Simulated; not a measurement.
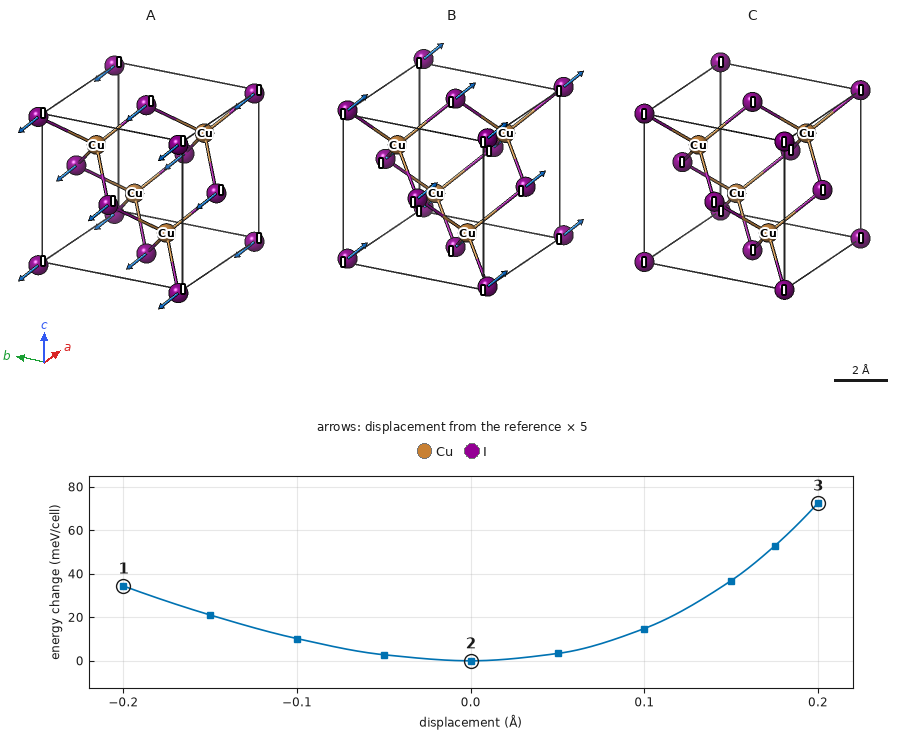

A crystal of CuI (F-43m): the whole I sublattice is shifted rigidly, towards the nearest copy of atom 1 (Cu) at 2.625 Å, all else fixed. The frames are shuffled; the numbered points of the plot belong to them. The picture is a ball-and-stick view of the conventional cell (4 times the calculation's cell), seen from a free direction. Blue arrows: displacements from the reference. Lengths and directions refer to the drawn axes.

These are results of DFT PBE, scalar-relativistic, plane waves, PAW, not measurements. Settings: plane-wave cutoff 420 eV; k-point mesh 8 × 8 × 8; occupations gaussian; smearing width 0.05 eV; no spin polarisation. Energies (free energies at the smearing named) are counted from the cell as listed in its source, which wasn't relaxed.

Which frame belongs to which numbered point?

Answer. Point 1 is frame B (the displacement −0.20 Å, 34.4 meV/cell); 2 is frame C (the displacement 0.00 Å, 0.0 meV/cell); 3 is frame A (the displacement 0.20 Å, 72.6 meV/cell). Of the computed points the lowest is at the displacement 0.00 Å, 0.0 meV/cell. At the ends of the scan the energy is 34.4 meV/cell (−0.20 Å) and 72.6 meV/cell (0.20 Å). A fit over the points gives a curvature at zero of about 2.5 eV/Å² per cell. The well is lopsided: at ±0.200 Å the energy is 2.1 times higher on the positive side. At the highest point the shortest interatomic distance is 2.42 Å, against 2.62 Å in the reference. The distortion takes the space group from F-43m to R3m.

Run times: 10 of the runs behind this (PBE single point; inputs of 2 atoms) took 2.8 to 8.5 s of wall time each (median 5.8 s), on one thread of Arm Neoverse V2. Launch command: `dft run input.yaml --threads 1 --pin off --max-ram 2560MiB --backend cpu --events-out ev --progress --plain --runs-dir out`. The hosts were shared, so the times are rough. The program was a development build.
